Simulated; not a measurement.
A point defect in InP. A set of calculations on one system.

Supercell: a = 12.43 Å, b = 12.43 Å, c = 12.43 Å, α = 60.00°, β = 60.00°, γ = 60.00°.

These are results of DFT PBE, scalar-relativistic, plane waves, PAW, not measurements.

Core electrons are frozen (PAW), so the maps are meaningful between the atoms, not at the nuclei.

Part 1: The defect

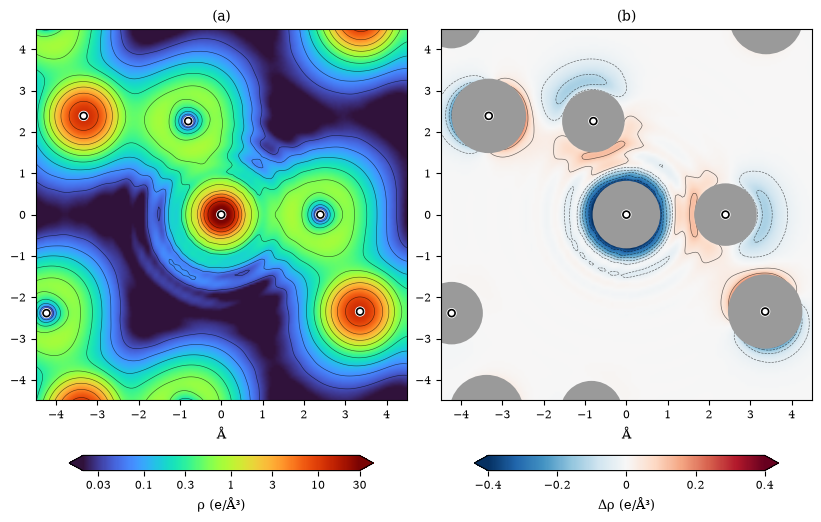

A point defect in InP, in a 54-site supercell (relaxed): (a) valence pseudo-density and (b) its difference from the perfect crystal, on a plane through the defect site (centre) and two of its neighbours; periodic copies of the defect may show near the edges. Circles mark nuclei; grey discs cover the cores in (b).

Host space group F-43m; k mesh 1×1×1 (Γ alone, too coarse to place levels well against the band edges), Gaussian smearing of 0.05 eV; spin-polarised. The defect started at one place with small seeded moments; other sites and spin states weren't tried.

Q: Which defect is it: interstitial H, a phosphorus vacancy or Zn on an indium site?

A: Zn on an indium site: the site holds an atom whose density differs from that of its host twins. Counted by group (filled d shells left out), the cell holds 1 valence electron fewer than the perfect one, and no moment. The electron count is odd, yet no moment remains: both spins share partly filled bands (by smearing, or filled at some k-points only), which isn't shown to be the ground state.

Part 2: States near the Fermi level

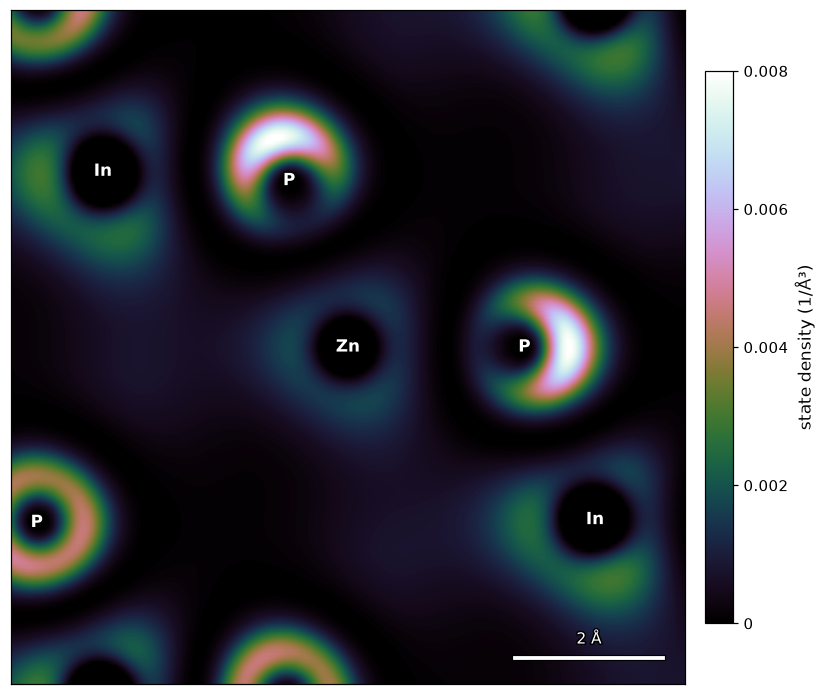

*Zn on an indium site in InP (54-site supercell, relaxed). Density of the Kohn–Sham states between +0.60 and +0.66 eV from the Fermi level, scaled to one electron: a map on a plane through the defect site (centre) and two of its neighbours; periodic copies of the defect may show near the edges.*

Q: Is this a localised defect state, and where does it sit?

A: The summed density of these states is spread over much of the cell: about 10 % lies on the five atoms within 2.4 Å of the site, out of 54.
- Shares are sums over atomic cells sized by the Bader volumes.
- Projected on a minimal set of atomic orbitals, a measure other than the cells, its character is In 5s (55 %) and P 3s (45 %).
- The window holds 2 spin-orbitals, empty.
- The perfect supercell's gap on this k mesh is 0.7 eV (semilocal functionals narrow gaps, and a coarse mesh can miss the band edges).

Part 3: Changing the charge

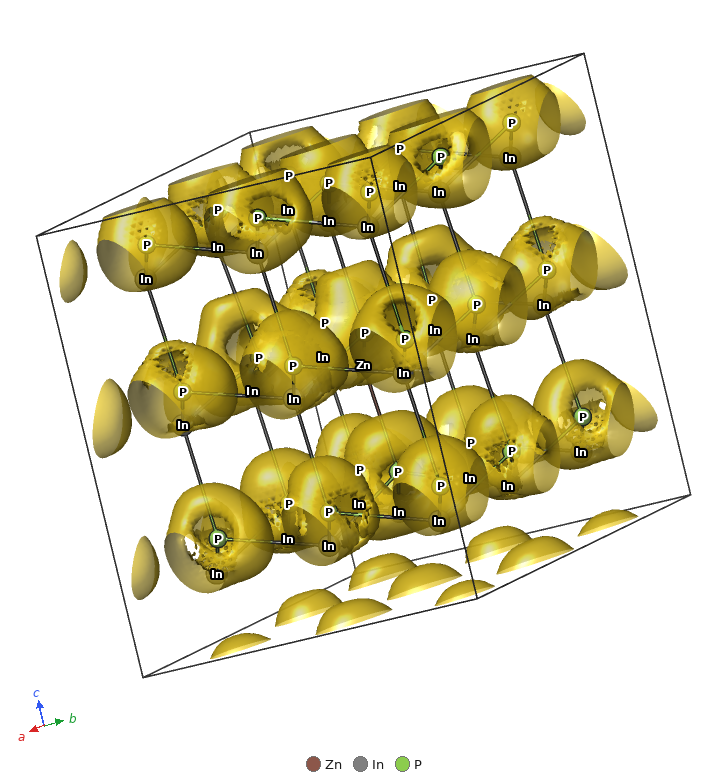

Zn on an indium site in InP (54-site supercell, charge −1 at the neutral defect's positions). Change of density from the neutral defect, for each electron added, positive where density is gained: yellow surfaces at +0.0015, none at −0.0015 1/Å³, in the supercell (defect at the centre) seen slightly off an axis (the regions close to the nuclei are left out). Cores are masked to 0.8 Å (Zn), 0.9 Å (In) and 0.8 Å (P).

Host space group F-43m; k mesh 1×1×1 (Γ alone, too coarse to place levels well against the band edges), Gaussian smearing of 0.05 eV; spin-polarised; the charge is compensated by a uniform background, with no correction for the cell's size. The defect started at one place with small seeded moments; other sites and spin states weren't tried.

Q: Does the defect hold the charge?

A: The map is the change of the whole density, so it holds the host's screening as well as the carrier: under 10 % of it stands above the even share that like atoms far from the site hold, and about 15 % lies on the five atoms within 2.4 Å of the site, out of 54.
- Shares are sums over atomic cells sized by the Bader volumes.
- Neither charge state keeps a moment in this calculation; in the one with an odd electron count both spins share partly filled bands, which isn't shown to be the ground state.
- The neutral cell has no gap at its Fermi level: its highest electrons sit in a partly filled band, so moments needn't be whole; PBE's narrow gaps, its spreading of carriers and the small cell can add to this.

Run times: 98 s (neutral defect), 3.9 s (perfect supercell), 14 s (state densities) and 97 s (charged defect), on 8 threads of Intel(R) Xeon(R) Platinum 8488C (Sapphire Rapids) (shared host).
